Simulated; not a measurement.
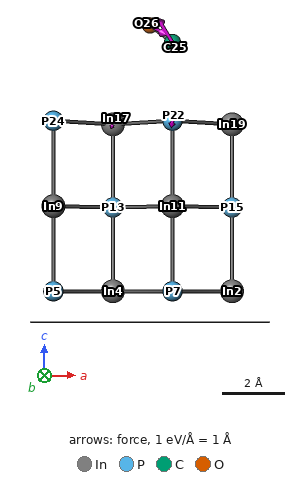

Starting geometry of a slab of composition In₁₂P₁₂CO (cut from the Fm-3m phase) with the computed forces as purple arrows. The picture is a ball-and-stick view of the cell of the calculation, outlined in the plane, without the vacuum (origin shifted), seen along the b axis.

Case: 1 CO a cell, tilted, over a hollow In-In site. The slab is the (1 0 0) face of InP with CO on it. 8 atoms are held fixed.

The calculation used DFT PBE+D3(BJ), scalar-relativistic, plane waves, PAW. Set-up: plane-wave cutoff 420 eV; k-point mesh 3 × 3 × 1; occupations gaussian; smearing width 0.1 eV; no spin polarisation; dipole correction; atoms relaxed in a fixed cell; force threshold 0.04 eV/Å; at most 100 steps.

Is this structure relaxed? If not, where do the atoms go?

It isn't relaxed: the largest force vector, on the C atom, is 1.24 eV/Å. The final displacements have little in common with the starting forces (cosine between the two patterns 0.18). The atom that moves furthest is the O atom (1.46 Å at 71° to the normal (+c side)). Largest moves by element: O 1.46 Å, C 1.29 Å, P 0.02 Å, In 0.01 Å. The cell doesn't change. Near-neighbour distances that change, for instance: In–P 2.698 → 2.720 Å, In–P 2.720 → 2.700 Å, In–P 2.737 → 2.724 Å, In–P 2.720 → 2.733 Å. The energy falls by 0.194 eV per cell of the calculation in 13 accepted moves (15 points after the start). Largest force component left free by the constraints: 0.81 eV/Å at the start, 0.022 eV/Å at the end. The line search rejected the trial steps at points 5, 11 of the run, counted from 0. The forces were under the threshold at step 12 (counted from 0), but the run went on from there.

Limits of the set-up: the periodic images lie only 7.7 Å apart, so the values are limited by the cell's size.

Cost: the PBE+D3(BJ) relaxation behind this (26 atoms in its input) took 4.9 min (wall time) on 4 threads of Intel Xeon 6975P-C (Granite Rapids), with a peak memory of 4.1 GiB. The command was `dft run input.yaml --threads 4 --pin off --max-ram 12288MiB --backend cpu --events-out ev --progress --plain --runs-dir out`. The host was shared, and the program was a development build.
